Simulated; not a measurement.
## TiAu: 7 runs along one coordinate

System: TiAu (Amm2, 2 atoms in the cell).
Method: DFT r2SCAN, scalar-relativistic, plane waves, PAW, no spin polarisation.

The 7 runs differ only in the geometry, by a shift of atoms along one path in a fixed cell. The shift s is measured from run 4: Au2 moves along the Cartesian direction (0.71, 0.71, 0.00). The structure derives from an entry of the Crystallography Open Database.

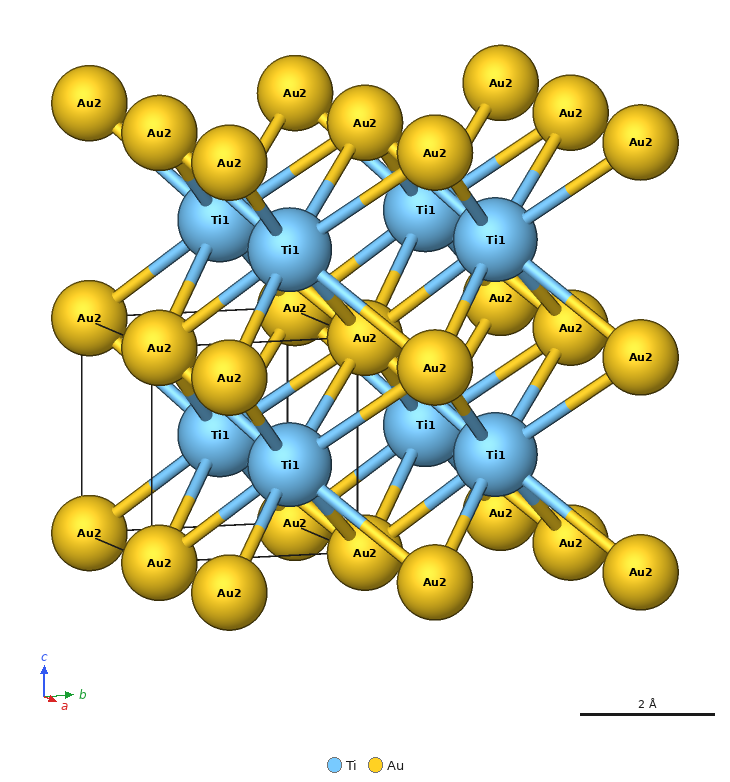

Figure 1. The structure of run 4 (ball-and-stick view of the cell of the calculation, repeated 2 × 2 × 2, seen slightly off an axis; atoms are numbered from 1 in the order of the input). An atom can appear more than once, as a periodic image.

## Input of run 4
```yaml
crystal:
  lattice:
    - [3.254, 0.0, 0.0]
    - [0.0, 3.254, 0.0]
    - [0.0, 0.0, 3.254]
  atoms:
    - { symbol: Ti, position: [0.5, 0.5, 0.5] }
    - { symbol: Au, position: [0.0271629833, 0.0271629833, 0.0] }
basis:
  ecutwfc: 500
kpoints:
  mp_grid: { grid: [14, 14, 14] }
hamiltonian:
  xc: r2scan
scf:
  occupations: { method: gaussian, width: 0.15 }
output:
  forces: true
  stress: true
  eigenvalues: true
```

Command:
```bash
dft run input.yaml --threads 1 --pin off --max-ram 2560MiB --backend cpu --events-out ev --progress --plain --runs-dir out
```

Run 3 differs from it as follows:
```diff
-    - { symbol: Au, position: [0.0271629833, 0.0271629833, 0.0] }
+    - { symbol: Au, position: [0.0135814916, 0.0135814916, 0.0] }
```

## Results, with one run withheld

| run | shift s of Au2 (Å) | free energy per atom, from the lowest run given (meV) | pressure (GPa) | force along the path (eV/Å) |
| --- | --- | --- | --- | --- |
| 1 | −0.6250 | 201.90 | 9.36 | 2.222 |
| 2 | −0.3750 | 33.34 | 0.97 | 0.739 |
| 3 | −0.0625 | ? | ? | ? |
| 4 | 0.0000 | 0.00 | −0.99 | −0.342 |
| 5 | 0.1875 | 60.12 | 2.47 | −0.982 |
| 6 | 0.2500 | 95.27 | 4.36 | −1.281 |
| 7 | 0.3125 | 141.26 | 6.63 | −1.683 |

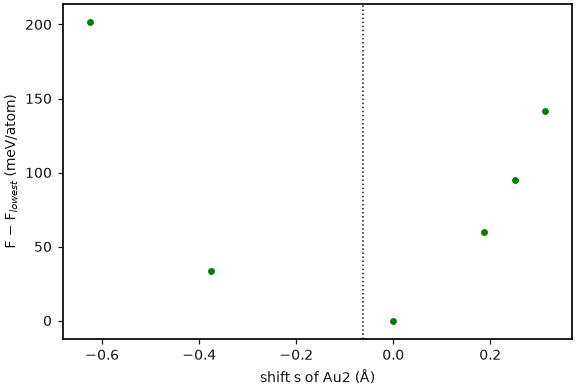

Figure 2. Free energy per atom of the runs given; the dotted line marks run 3.

What should run 3 give?

A cubic polynomial in the coordinate, fitted to the 6 runs given, misses them by at most 3.88 meV per atom. With x = s + 0.0417, it reads F = −11.305 + 144.22 x + 816.89 x² − 95.279 x³ (meV per atom). At run 3 it gives −13.95 meV per atom, and the run itself gives −7.91. The slope of the fit gives a force −dF/ds of −0.220 eV/Å along the path (summed over the atoms that move), and the printed forces give −0.167 eV/Å. The fit has its minimum at s = −0.1287 Å. The fit misses that run by 6.04 meV per atom.

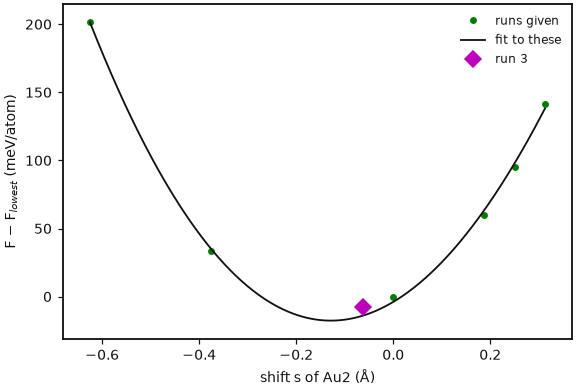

Figure 3. The fit and the withheld run.

## Output, shortened to warnings, some set-up lines, iterations and results (run 3)
```
Basis set: ecut = 500 eV, 895 PW (Γ), exchange–correlation on 96×96×96 points (64 copies of the dense FFT grid, shifted against one another)
Symmetry: 4 space group operations
k-points: 456 of 2744 (time reversal used)
Initial density: superposition of atomic densities (neutral atoms: chi_scale 0, normalization atom), corrected by the library's trained network
[...]
SCF iter   1: F=—  HF=-15668.550386 eV  |F-HF|=—  |Δ(HF+E_count)|=         —  Δρ=2.38e-2  dr2=3.13e-1  dr2_τ=3.38e-2  ethr=1.77e-3  ⟨swp⟩=4.5  Hψ=33667  notcnv=0
SCF iter   2: F=—  HF=-15668.524237 eV  |F-HF|=—  |Δ(HF+E_count)|=   2.61e-2  Δρ=5.00e-3  dr2=4.91e-3  dr2_τ=8.01e-3  ethr=1.01e-3  ⟨swp⟩=2.0  Hψ=14531  notcnv=0
SCF iter   3: F=—  HF=-15668.528703 eV  |F-HF|=—  |Δ(HF+E_count)|=   4.47e-3  Δρ=3.76e-3  dr2=3.43e-3  dr2_τ=5.94e-4  ethr=1.58e-5  ⟨swp⟩=2.0  Hψ=14243  notcnv=0
SCF iter   4: F=—  HF=-15668.529722 eV  |F-HF|=—  |Δ(HF+E_count)|=   1.02e-3  Δρ=1.13e-3  dr2=2.31e-4  dr2_τ=4.23e-5  ethr=1.11e-5  ⟨swp⟩=3.0  Hψ=16935  notcnv=0
SCF iter   5: F=—  HF=-15668.529815 eV  |F-HF|=—  |Δ(HF+E_count)|=   9.35e-5  Δρ=5.14e-4  dr2=2.79e-5  dr2_τ=3.63e-6  ethr=7.46e-7  ⟨swp⟩=3.0  Hψ=17233  notcnv=0
SCF iter   6: F=—  HF=-15668.529846 eV  |F-HF|=—  |Δ(HF+E_count)|=   3.06e-5  Δρ=1.26e-4  dr2=1.73e-6  dr2_τ=9.46e-8  ethr=9.01e-8  ⟨swp⟩=2.0  Hψ=14652  notcnv=0
SCF iter   7: F=—  HF=-15668.529849 eV  |F-HF|=—  |Δ(HF+E_count)|=   2.83e-6  Δρ=2.03e-5  dr2=2.47e-7  dr2_τ=3.11e-8  ethr=5.58e-9  ⟨swp⟩=2.0  Hψ=15210  notcnv=0
SCF iter   8: F=-15668.529849 eV  HF=-15668.529849 eV  |F-HF|=3.23e-9  |Δ(HF+E_count)|=   3.82e-8  Δρ=3.75e-6  dr2=5.01e-9  dr2_τ=6.85e-10  ethr=3.23e-10  ⟨swp⟩=4.1  Hψ=29061 …
SCF 1 converged in 8 iterations: F = -15668.529849 eV  dr2 = 5.01e-9
SCF converged after 8 iterations
Free energy (F): -15668.529849 eV
Harris-Foulkes:  -15668.529849 eV  (|F-HF|=3.23e-9)
Internal energy: -15668.489570 eV  (E = F + TS)
E sigma→0 (E₀):  -15668.509709 eV
Entropy (-TS):   -0.040279 eV (-20.139 meV/atom)
Fermi energy:    17.335396 eV
--- Per-component energies (eV) ---
  E_band       = -432.976685
  E_kinetic    = 875.489035
  E_local      = -2668.790135  (includes V_loc(G=0)·N_el)
  E_nonlocal   = 79.250999
  E_hartree    = 1122.056039
  E_xc         = -312.092378
  E_vxc        = -442.031970  (∫ρ·V_xc dr)
  E_paw        = -10785.340584  (= ΣΔE_a)
  E_vpaw       = -551.783864  (= ΣTr[D̂ρ^β])
  E_aug_tail   = 0.000796  (compensation charges beyond the density's cutoff)
  E_vtau       = 30.778139  (kinetic-family band-sum trace: ∫τ·v_τ [+ j·A + Jᵃ·Aᵃ] dr)
  E_ewald      = -3978.633561
  E_core_change = -0.429781  (= ΣΔE_core)
  E_smearing   = -0.040279  (= −TS)
  E_closure    = 0.000000  (closes the sum)
  Σ components = -15668.529849   (vs F -15668.529849, Δ=0.00e0)
--- Forces (eV/Å), atoms counted from 1 ---
  atom   1  Ti     0.11798393     0.11798393     0.00000000
  atom   2  Au    -0.11793830    -0.11793830     0.00000000
  max |Σ_I F_I| component: 4.56e-5 eV/Å
--- Stress (GPa, compression-positive) ---
       -1.488481       0.071305       0.000000
        0.071305      -1.488481       0.000000
        0.000000       0.000000      -1.446880
  P = ⅓ Tr σ = -1.4746 GPa (-14.746 kbar)
```

Notes: Spin–orbit coupling is left out, which matters for Au.

Timing: 7 timed runs behind this (r2SCAN single point; inputs of 2 atoms) needed 50 to 59 s of wall time each (median 51 s), on one thread of Arm Neoverse V2. The hosts were shared, so the times are rough. The program was a development build.
